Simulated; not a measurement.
```
CELL_PARAMETERS angstrom
3.22448 0.00000 0.00000
-1.61224 2.79248 0.00000
0.00000 0.00000 22.76677
ATOMIC_POSITIONS crystal
Cu 0.33333 0.66667 0.12500
Cu 0.33333 0.66667 0.62500
Cu 0.66667 0.33333 0.37500
Cu 0.66667 0.33333 0.87500
Sc 0.00000 0.00000 0.00000
Sc 0.00000 0.00000 0.50000
Sc 0.00000 0.00000 0.25000
Sc 0.00000 0.00000 0.75000
O 0.33333 0.66667 0.04492
O 0.33333 0.66667 0.54492
O 0.66667 0.33333 0.29492
O 0.66667 0.33333 0.79492
O 0.33333 0.66667 0.20508
O 0.33333 0.66667 0.70508
O 0.66667 0.33333 0.45508
O 0.66667 0.33333 0.95508
```

Space group P6₃/mmc; not relaxed (largest force 0.3 eV/Å); computed pressure about 3 GPa in this cell; computed without spin polarisation; Hubbard U of 1.39 eV on Cu d only.

Level of theory: DFT, PAW plane waves, PBE+U.

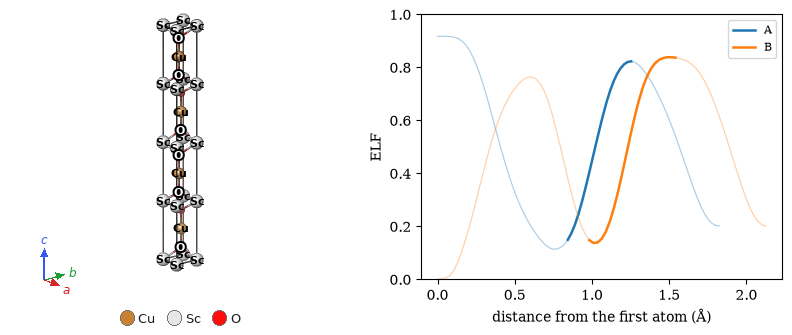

ScCuO2. ELF along straight lines between neighbouring atoms. Thin, pale parts lie inside the atomic spheres. The structure is drawn too.

Core electrons are frozen (PAW), and the valence fields are smoothed inside the atomic spheres.

> Which curve belongs to which contact (Cu–O and Sc–O)? The first atom named is at distance zero.

Curve A: Cu–O (1.82 Å): the ELF peaks at about 0.80 in the valence shell of O, 0.6 Å from its nucleus, and is about 0.25 at the midpoint: no localised pair shows between them. Curve B: Sc–O (2.12 Å): the ELF peaks at about 0.85 in the valence shell of O, 0.6 Å from its nucleus, and is about 0.15 at the midpoint: no shared electron pair shows on this line.

Run time: the run behind this (16 atoms in its input) needed 3.2 min of wall time on one thread (processor not recorded). The program was a development build.
